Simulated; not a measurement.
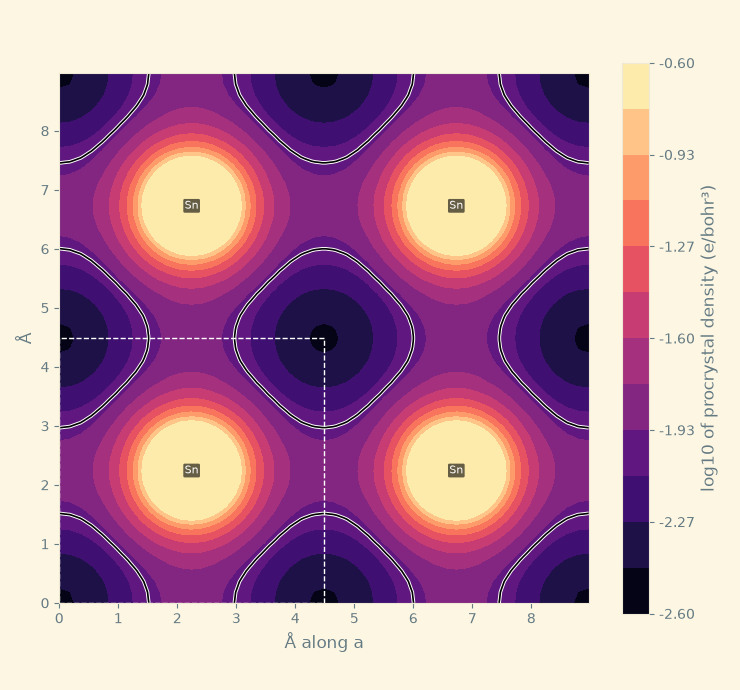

Procrystal electron density of ZnSnSb₂ in space group P-4m2, computed on the section z = 0.500 (parallel to a and b; the dashed line is one cell). It is the sum of the densities of spherically averaged neutral Hartree-Fock atoms, not a self-consistent density. The black line is the 0.01 e/bohr³ contour that bounds the voids. From Rb on the atoms have core potentials, so only their outer electrons count. The usual level for crystal voids is 0.002 e/bohr³; this crystal has almost no region below it, so a higher level is used, which marks the interstitial space of lowest density.

Origin of the cell: the input geometry of an electronic-structure calculation (not necessarily at equilibrium).

```
Zn Sn Sb
1.0
     4.48564    0.00000    0.00000
     0.00000    4.48564    0.00000
     0.00000    0.00000    6.27554
Zn Sn Sb
1 1 2
Direct
  0.00000 0.00000 0.00000
  0.50000 0.50000 0.50000
  0.00000 0.50000 0.22240
  0.50000 0.00000 0.77760
```

**What share of the cell is void by this measure?**

The voids take about 32 % of the cell (40 Å³ of 126.3 Å³) and are bounded by about 74 Å² of surface per cell.

**What shape does the empty space take in three dimensions?**

Where they connect, they form a three-dimensional network.

**How low does the density fall, and where?**

To about 0.0035 e/bohr³ near 0.00, 0.00, 0.50 (fractional), 2.8 Å from the nearest nucleus.

**At what density do the voids first join through the crystal?**

At about 0.0047 e/bohr³, as a two-dimensional network in layers parallel to (001).

Run time: the PBEsol single point behind this (4 atoms in its input) took 24 s of wall time on 2 threads (processor not recorded). The program was a development build.
